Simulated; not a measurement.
# Geometry relaxation, with input and output: ZrSiO4 (part 1 of 2)

ZrSiO4 (12 atoms in the cell), computed with DFT, PBEsol, plane waves, PAW, no spin polarisation.

The structure derives from an entry of the Crystallography Open Database. The geometry comes from this level: PBE.

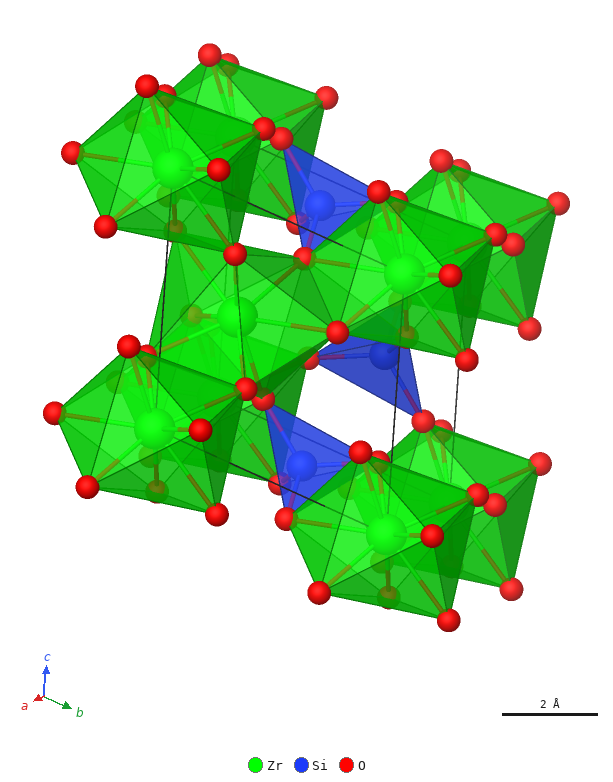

Figure 1. The structure as given in the input (polyhedral view of the cell of the calculation, seen slightly off an axis; polyhedra are completed across the faces of the cell).

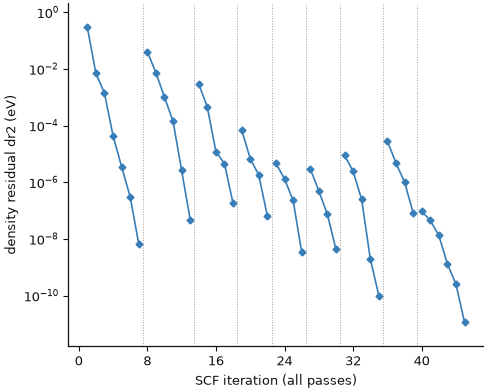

Figure 2. Convergence of the self-consistent field: density residual dr2 against the SCF iteration. The dotted lines part the SCF passes of the relaxation: geometry steps, rejected trials and re-solves on a re-selected basis. The 9 passes take 4 to 7 iterations each, 45 in all.

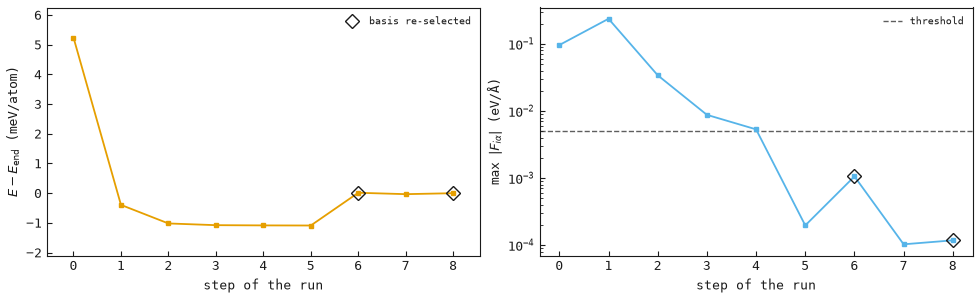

Figure 3. Progress of the relaxation, step by step (the first geometry is step 0 here and step 1 in the log).

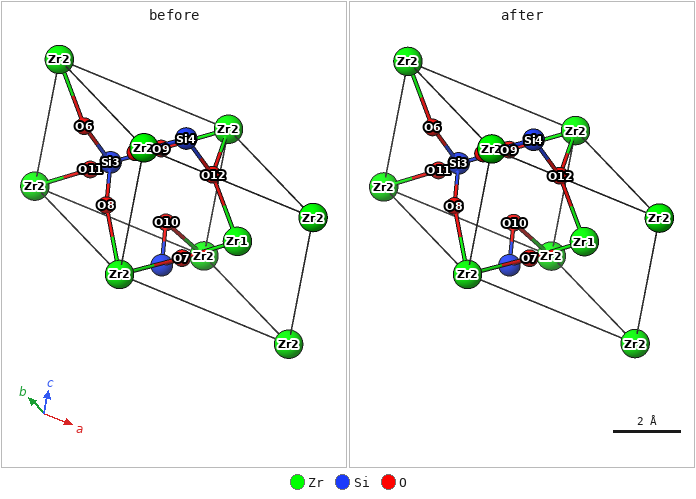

Figure 4. Before (left) and after (right) the relaxation, at one scale (ball-and-stick view of the cell of the calculation, seen at an oblique angle). Over 6 geometry steps the energy falls by 5.3 meV per atom. Largest force component: 0.096 eV/Å at the start, 0.00012 eV/Å at the end. The pressure goes from −5.50 to −0.01 GPa. The largest moves relative to the cell, 0.006 Å, are those of 8 atoms (O5, O6, O7, O8 and others). Si and Zr stay in place. Cell: a = b = c 5.601 → 5.551 Å (−0.9 %). Volume −2.6 %. Among the contacts that change: Zr1–O10 2.153 → 2.129 Å, Zr1–O11 2.283 → 2.263 Å, Si3–O11 1.639 → 1.630 Å. The space group stays I4_1/amd (No. 141). The energy change given includes the shifts at the re-selections in mid-walk, which come without any move. A last SCF at the same geometry on a re-selected plane-wave basis shifts the energy by +0.0 meV per atom. (Atoms are counted from 1 in the order of the input.)

The input and output of the run follow.

### The input
```yaml
crystal:
  lattice:
    - [-3.3387734887, 3.3387734887, 3.0118784507]
    - [3.3387734887, -3.3387734887, 3.0118784507]
    - [3.3387734887, 3.3387734887, -3.0118784507]
  atoms:
    - { symbol: Zr, position: [0.75, 0.25, 0.5] }
    - { symbol: Zr, position: [0.0, 0.0, 0.0] }
    - { symbol: Si, position: [0.25, 0.75, 0.5] }
    - { symbol: Si, position: [0.5, 0.5, 0.0] }
    - { symbol: O, position: [0.1359092046, 0.3196721344, 0.8162370702] }
    - { symbol: O, position: [0.0696721344, 0.7534350642, 0.6837629298] }
    - { symbol: O, position: [0.5034350642, 0.3196721344, 0.1837629298] }
    - { symbol: O, position: [0.0696721344, 0.3859092046, 0.3162370702] }
    - { symbol: O, position: [0.6140907954, 0.9303278656, 0.6837629298] }
    - { symbol: O, position: [0.6803278656, 0.8640907954, 0.1837629298] }
    - { symbol: O, position: [0.2465649358, 0.9303278656, 0.3162370702] }
    - { symbol: O, position: [0.6803278656, 0.4965649358, 0.8162370702] }
kpoints:
  mp_grid: { grid: [6, 6, 6] }
hamiltonian:
  xc: pbesol
scf:
  occupations: { method: fermi_dirac, width: 0.02 }
relax:
  f_tol: 0.005
  cell: {}
```

Launched with:
```bash
dft run input.yaml --threads 4 --pin off --max-ram 7372MiB --backend cpu --events-out ev --progress --plain --runs-dir out
```

### What the program printed
```
Engine: dft, aarch64-unknown-linux-gnu
Pseudopotentials: kind: paw
Pseudopotential: Zr, paw, valence charge 12, recommended cutoff 420 eV (normal), Zr.paw
Pseudopotential: Si, paw, valence charge 4, recommended cutoff 420 eV (normal), Si.paw
Pseudopotential: O, paw, valence charge 6, recommended cutoff 420 eV (normal), O.paw
Functional definition: PBEsol
  exchange = pbesol_x
  correlation = pbesol_c
Crystal: 12 atoms, lattice volume = 134.299 Å³
Basis set: ecut = 420 eV, 2595 PW (Γ), exchange–correlation on 80×80×80 points (8 copies of the dense FFT grid, shifted against one another)
Bands: 52, of which v1, the nominal top of the filled ones, is band 40 counted from 1 (39 counted from 0)
Symmetry: 16 space group operations
Space group: I41/amd (ITA 141), of the structure as read, at distance tolerance 5.1e-5 Å
k-points: 30 of 216
Non-local potential: Zr, projectors of the file, l = 0: 3, l = 1: 2, l = 2: 2, l = 3: 2
Non-local potential: Si, projectors of the file, l = 0: 2, l = 1: 2, l = 2: 2
Non-local potential: O, projectors of the file, l = 0: 2, l = 1: 2, l = 2: 1
PAW form: soft (Blöchl's): semilocal exchange-correlation on the pseudo side does not see the compensation charge
PAW frozen core: Zr, regenerated for the run's functional, and the local potential with it (the file was generated under x = pbe(κ = 0.804, μ = 0.2195149727645171), c = pbe(β = 0.06672455060314922))
PAW frozen core: Si, regenerated for the run's functional, and the local potential with it (the file was generated under x = pbe(κ = 0.804, μ = 0.2195149727645171), c = pbe(β = 0.06672455060314922))
PAW frozen core: O, regenerated for the run's functional, and the local potential with it (the file was generated under x = pbe(κ = 0.804, μ = 0.2195149727645171), c = pbe(β = 0.06672455060314922))
PAW one-centre angular grid: Zr, 590 points (default); XC on 64 Gauss nodes
PAW one-centre angular grid: Si, 110 points (default); XC on 64 Gauss nodes
PAW one-centre angular grid: O, 110 points (default); XC on 64 Gauss nodes
Initial density: superposition of atomic densities (neutral atoms: chi_scale 0, normalization atom), corrected by the library's trained network
Initial wavefunctions: pseudopotential atomic-orbital guess
Functional: x = pbesol(κ = 0.804, μ = 0.12345679012345678), c = pbesol(β = 0.046)
SCF iter   1: F=—  HF=-14005.234350 eV  |F-HF|=—  |Δ(HF+E_count)|=         —  Δρ=1.65e-2  dr2=3.00e-1  ethr=1.77e-3  ⟨swp⟩=6.5  Hψ=6516  notcnv=0  defer=9
preconditioner: auto → Resta (q_TF=auto, 2.503 Å⁻¹)  ε∞=4.1  [insulator: Δε(μ)=4.315 eV  Ē_g=15.920 eV  σ=0.020 eV  W_gap=1.00  n_scr=42 (ndim 8)  ℏωp=27.9 eV  f_vac=0.010  D(μ)=0.00/eV (n_scr^D=0)  ε∞_Penn≈4.1]
SCF iter   2: F=—  HF=-14005.157141 eV  |F-HF|=—  |Δ(HF+E_count)|=   7.72e-2  Δρ=3.17e-3  dr2=7.05e-3  ethr=3.75e-4  ⟨swp⟩=2.0  Hψ=2725  notcnv=0  defer=156
SCF iter   3: F=—  HF=-14005.156574 eV  |F-HF|=—  |Δ(HF+E_count)|=   5.67e-4  Δρ=1.41e-3  dr2=1.41e-3  ethr=8.82e-6  ⟨swp⟩=2.0  Hψ=2338  notcnv=0  defer=156
SCF iter   4: F=—  HF=-14005.156904 eV  |F-HF|=—  |Δ(HF+E_count)|=   3.30e-4  Δρ=1.80e-4  dr2=4.40e-5  ethr=1.76e-6  ⟨swp⟩=2.0  Hψ=2789  notcnv=0  defer=156
SCF iter   5: F=—  HF=-14005.156958 eV  |F-HF|=—  |Δ(HF+E_count)|=   5.41e-5  Δρ=3.98e-5  dr2=3.53e-6  ethr=5.51e-8  ⟨swp⟩=2.0  Hψ=2120  notcnv=0  defer=156
SCF iter   6: F=—  HF=-14005.156958 eV  |F-HF|=—  |Δ(HF+E_count)|=   3.03e-7  Δρ=1.36e-5  dr2=3.09e-7  ethr=4.42e-9  ⟨swp⟩=2.2  Hψ=2195  notcnv=0  defer=156
SCF iter   7: F=-14005.156958 eV  HF=-14005.156958 eV  |F-HF|=4.43e-9  |Δ(HF+E_count)|=   2.53e-7  Δρ=2.20e-6  dr2=6.59e-9  ethr=1.25e-10  ⟨swp⟩=4.0  Hψ=4836  notcnv=0
SCF 1 converged in 7 iterations: F = -14005.156958 eV  dr2 = 6.59e-9
  greatest PAW one-centre occupation: 0.996 electrons in one spin orbital (limit 2), on the Zr atom at site 1 (counted from 0), in its partial waves of l = 0
relax step   1: F+E_penalty+E_count = -14005.15695791 eV  Δ(F+E_penalty+E_count) = +0.000e0 eV  max|allowed force component| = 9.646e-2 eV/Å  Δτ_max = 0.0000 Å  P = -5.497 GPa  Ω = 134.299 Å³  (7 SCF iters, dr2 threshold 1.00e-7 eV, accepted)
Crystal: 12 atoms, lattice volume = 130.421 Å³
Basis set: ecut = 420 eV, 2545 PW (Γ), exchange–correlation on 80×80×80 points (8 copies of the dense FFT grid, shifted against one another)
Initial density: handed on by an earlier stage of this run
Initial wavefunctions: those handed on with the density
iter 1 solved again at ethr=5.08e-5 eV; its pass at ethr=3.10e-3 eV (dr2=4.06e-2 eV) is discarded
SCF iter   1: F=—  HF=-14005.238116 eV  |F-HF|=—  |Δ(HF+E_count)|=         —  Δρ=4.67e-3  dr2=4.13e-2  ethr=5.08e-5  ⟨swp⟩=3.1  Hψ=6532  notcnv=0
preconditioner: auto → Resta (q_TF=auto, 2.515 Å⁻¹)  ε∞=4.0  [insulator: Δε(μ)=4.703 eV  Ē_g=16.289 eV  σ=0.020 eV  W_gap=1.00  n_scr=42 (ndim 8)  ℏωp=28.3 eV  f_vac=0.000  D(μ)=0.00/eV (n_scr^D=0)  ε∞_Penn≈4.0]
SCF iter   2: F=—  HF=-14005.226602 eV  |F-HF|=—  |Δ(HF+E_count)|=   1.15e-2  Δρ=1.76e-3  dr2=7.39e-3  ethr=5.08e-5  ⟨swp⟩=2.8  Hψ=2703  notcnv=0
SCF iter   3: F=—  HF=-14005.224672 eV  |F-HF|=—  |Δ(HF+E_count)|=   1.93e-3  Δρ=7.90e-4  dr2=1.01e-3  ethr=9.24e-6  ⟨swp⟩=2.5  Hψ=2672  notcnv=0
SCF iter   4: F=—  HF=-14005.224530 eV  |F-HF|=—  |Δ(HF+E_count)|=   1.42e-4  Δρ=3.06e-4  dr2=1.42e-4  ethr=1.26e-6  ⟨swp⟩=2.0  Hψ=2292  notcnv=0
SCF iter   5: F=—  HF=-14005.224554 eV  |F-HF|=—  |Δ(HF+E_count)|=   2.45e-5  Δρ=5.33e-5  dr2=2.62e-6  ethr=1.77e-7  ⟨swp⟩=2.7  Hψ=2664  notcnv=0
SCF iter   6: F=-14005.224558 eV  HF=-14005.224558 eV  |F-HF|=5.50e-8  |Δ(HF+E_count)|=   3.23e-6  Δρ=6.80e-6  dr2=4.83e-8  ethr=1.50e-9  ⟨swp⟩=4.0  Hψ=4852  notcnv=0
SCF 2 converged in 6 iterations: F = -14005.224558 eV  dr2 = 4.83e-8
relax step   2: F+E_penalty+E_count = -14005.22455763 eV  Δ(F+E_penalty+E_count) = -6.760e-2 eV  max|allowed force component| = 2.377e-1 eV/Å  Δτ_max = 0.0129 Å  P = +0.588 GPa  Ω = 130.421 Å³  energy of the carried Pulay correction = +1.748e-2 eV  (6 SCF iters, dr2 threshold 1.20e-6 eV, accepted)
Crystal: 12 atoms, lattice volume = 131.054 Å³
iter 1 solved again at ethr=3.68e-6 eV; its pass at ethr=3.10e-3 eV (dr2=2.94e-3 eV) is discarded
SCF iter   1: F=—  HF=-14005.232925 eV  |F-HF|=—  |Δ(HF+E_count)|=         —  Δρ=1.11e-3  dr2=2.93e-3  ethr=3.68e-6  ⟨swp⟩=2.3  Hψ=6524  notcnv=0
preconditioner: auto → Resta (q_TF=auto, 2.513 Å⁻¹)  ε∞=4.0  [insulator: Δε(μ)=4.730 eV  Ē_g=16.267 eV  σ=0.020 eV  W_gap=1.00  n_scr=42 (ndim 8)  ℏωp=28.3 eV  f_vac=0.003  D(μ)=0.00/eV (n_scr^D=0)  ε∞_Penn≈4.0]
SCF iter   2: F=—  HF=-14005.232155 eV  |F-HF|=—  |Δ(HF+E_count)|=   7.70e-4  Δρ=4.95e-4  dr2=4.47e-4  ethr=3.66e-6  ⟨swp⟩=2.3  Hψ=2342  notcnv=0
SCF iter   3: F=—  HF=-14005.232058 eV  |F-HF|=—  |Δ(HF+E_count)|=   9.67e-5  Δρ=1.22e-4  dr2=1.22e-5  ethr=5.58e-7  ⟨swp⟩=2.1  Hψ=2273  notcnv=0
SCF iter   4: F=—  HF=-14005.232059 eV  |F-HF|=—  |Δ(HF+E_count)|=   9.49e-7  Δρ=5.70e-5  dr2=4.54e-6  ethr=1.50e-9  ⟨swp⟩=4.9  Hψ=5514  notcnv=0
SCF iter   5: F=-14005.232059 eV  HF=-14005.232059 eV  |F-HF|=8.34e-8  |Δ(HF+E_count)|=   4.03e-7  Δρ=1.28e-5  dr2=1.79e-7  ethr=1.50e-9  ⟨swp⟩=2.9  Hψ=5369  notcnv=0
SCF 3 converged in 5 iterations: F = -14005.232059 eV  dr2 = 1.79e-7
relax step   3: F+E_penalty+E_count = -14005.23205912 eV  Δ(F+E_penalty+E_count) = -7.501e-3 eV  max|allowed force component| = 3.417e-2 eV/Å  Δτ_max = 0.0063 Å  P = -0.263 GPa  Ω = 131.054 Å³  energy of the carried Pulay correction = +1.459e-2 eV  (5 SCF iters, dr2 threshold 1.20e-6 eV, accepted)
Crystal: 12 atoms, lattice volume = 130.953 Å³
iter 1 solved again at ethr=9.28e-8 eV; its pass at ethr=3.10e-3 eV (dr2=7.42e-5 eV) is discarded
SCF iter   1: F=—  HF=-14005.232753 eV  |F-HF|=—  |Δ(HF+E_count)|=         —  Δρ=2.54e-4  dr2=7.06e-5  ethr=9.28e-8  ⟨swp⟩=3.0  Hψ=5757  notcnv=0
preconditioner: auto → Resta (q_TF=auto, 2.513 Å⁻¹)  ε∞=4.0  [insulator: Δε(μ)=4.710 eV  Ē_g=16.263 eV  σ=0.020 eV  W_gap=1.00  n_scr=42 (ndim 8)  ℏωp=28.3 eV  f_vac=0.002  D(μ)=0.00/eV (n_scr^D=0)  ε∞_Penn≈4.0]
SCF iter   2: F=—  HF=-14005.232755 eV  |F-HF|=—  |Δ(HF+E_count)|=   1.70e-6  Δρ=8.67e-5  dr2=6.90e-6  ethr=8.83e-8  ⟨swp⟩=2.0  Hψ=2280  notcnv=0
SCF iter   3: F=—  HF=-14005.232753 eV  |F-HF|=—  |Δ(HF+E_count)|=   1.91e-6  Δρ=4.06e-5  dr2=1.79e-6  ethr=8.63e-9  ⟨swp⟩=2.7  Hψ=2402  notcnv=0
SCF iter   4: F=-14005.232752 eV  HF=-14005.232752 eV  |F-HF|=6.17e-9  |Δ(HF+E_count)|=   4.90e-7  Δρ=6.34e-6  dr2=6.45e-8  ethr=2.94e-10  ⟨swp⟩=3.0  Hψ=6217  notcnv=0
SCF 4 converged in 4 iterations: F = -14005.232752 eV  dr2 = 6.45e-8
relax step   4: F+E_penalty+E_count = -14005.23275216 eV  Δ(F+E_penalty+E_count) = -6.930e-4 eV  max|allowed force component| = 8.781e-3 eV/Å  Δτ_max = 0.0008 Å  P = -0.038 GPa  Ω = 130.953 Å³  energy of the carried Pulay correction = +1.505e-2 eV  (4 SCF iters, dr2 threshold 2.35e-7 eV, accepted)
Crystal: 12 atoms, lattice volume = 130.937 Å³
iter 1 solved again at ethr=5.46e-9 eV; its pass at ethr=3.10e-3 eV (dr2=4.37e-6 eV) is discarded
SCF iter   1: F=—  HF=-14005.232827 eV  |F-HF|=—  |Δ(HF+E_count)|=         —  Δρ=6.38e-5  dr2=4.65e-6  ethr=5.46e-9  ⟨swp⟩=2.1  Hψ=5028  notcnv=0
preconditioner: auto → Resta (q_TF=auto, 2.513 Å⁻¹)  ε∞=4.0  [insulator: Δε(μ)=4.707 eV  Ē_g=16.262 eV  σ=0.020 eV  W_gap=1.00  n_scr=42 (ndim 8)  ℏωp=28.3 eV  f_vac=0.002  D(μ)=0.00/eV (n_scr^D=0)  ε∞_Penn≈4.0]
SCF iter   2: F=—  HF=-14005.232848 eV  |F-HF|=—  |Δ(HF+E_count)|=   2.04e-5  Δρ=3.52e-5  dr2=1.33e-6  ethr=5.46e-9  ⟨swp⟩=2.0  Hψ=2344  notcnv=0
SCF iter   3: F=—  HF=-14005.232847 eV  |F-HF|=—  |Δ(HF+E_count)|=   2.81e-7  Δρ=1.51e-5  dr2=2.30e-7  ethr=1.67e-9  ⟨swp⟩=2.0  Hψ=2280  notcnv=0
SCF iter   4: F=-14005.232847 eV  HF=-14005.232847 eV  |F-HF|=2.24e-9  |Δ(HF+E_count)|=   5.22e-8  Δρ=2.42e-6  dr2=3.52e-9  ethr=2.67e-11  ⟨swp⟩=3.0  Hψ=6257  notcnv=0
SCF 5 converged in 4 iterations: F = -14005.232847 eV  dr2 = 3.52e-9
relax step   5: F+E_penalty+E_count = -14005.23284732 eV  Δ(F+E_penalty+E_count) = -9.516e-5 eV  max|allowed force component| = 5.334e-3 eV/Å  Δτ_max = 0.0005 Å  P = -0.021 GPa  Ω = 130.937 Å³  energy of the carried Pulay correction = +1.512e-2 eV  (4 SCF iters, dr2 threshold 2.14e-8 eV, accepted)
Crystal: 12 atoms, lattice volume = 130.930 Å³
iter 1 solved again at ethr=3.41e-9 eV; its pass at ethr=3.10e-3 eV (dr2=2.73e-6 eV) is discarded
SCF iter   1: F=—  HF=-14005.232869 eV  |F-HF|=—  |Δ(HF+E_count)|=         —  Δρ=4.47e-5  dr2=3.03e-6  ethr=3.41e-9  ⟨swp⟩=2.0  Hψ=5630  notcnv=0
preconditioner: auto → Resta (q_TF=auto, 2.513 Å⁻¹)  ε∞=4.0  [insulator: Δε(μ)=4.707 eV  Ē_g=16.263 eV  σ=0.020 eV  W_gap=1.00  n_scr=42 (ndim 8)  ℏωp=28.3 eV  f_vac=0.002  D(μ)=0.00/eV (n_scr^D=0)  ε∞_Penn≈4.0]
SCF iter   2: F=—  HF=-14005.232890 eV  |F-HF|=—  |Δ(HF+E_count)|=   2.07e-5  Δρ=2.13e-5  dr2=5.00e-7  ethr=3.41e-9  ⟨swp⟩=2.4  Hψ=2358  notcnv=0
SCF iter   3: F=—  HF=-14005.232890 eV  |F-HF|=—  |Δ(HF+E_count)|=   1.08e-7  Δρ=8.78e-6  dr2=7.38e-8  ethr=6.25e-10  ⟨swp⟩=2.0  Hψ=2254  notcnv=0
SCF iter   4: F=-14005.232890 eV  HF=-14005.232890 eV  |F-HF|=1.49e-10  |Δ(HF+E_count)|=   1.23e-8  Δρ=2.08e-6  dr2=4.32e-9  ethr=1.53e-11  ⟨swp⟩=4.0  Hψ=5040  notcnv=0
SCF 6 converged in 4 iterations: F = -14005.232890 eV  dr2 = 4.32e-9
relax step   6: F+E_penalty+E_count = -14005.23288973 eV  Δ(F+E_penalty+E_count) = -4.241e-5 eV  max|allowed force component| = 1.970e-4 eV/Å  Δτ_max = 0.0003 Å  P = -0.003 GPa  Ω = 130.930 Å³  energy of the carried Pulay correction = +1.516e-2 eV  (4 SCF iters, dr2 threshold 1.22e-8 eV, accepted)
Initial wavefunctions: pseudopotential atomic-orbital guess (no wavefunctions were taken with the density)
iter 1 solved again at ethr=5.08e-7 eV; its pass at ethr=3.10e-3 eV (dr2=4.07e-4 eV) is discarded
```

Timing: the PBEsol relaxation behind this (12 atoms in its input) needed 25 s on 4 threads of Arm Neoverse V1, with a peak memory of 0.61 GiB. The host was shared with other jobs. The program was a development build.
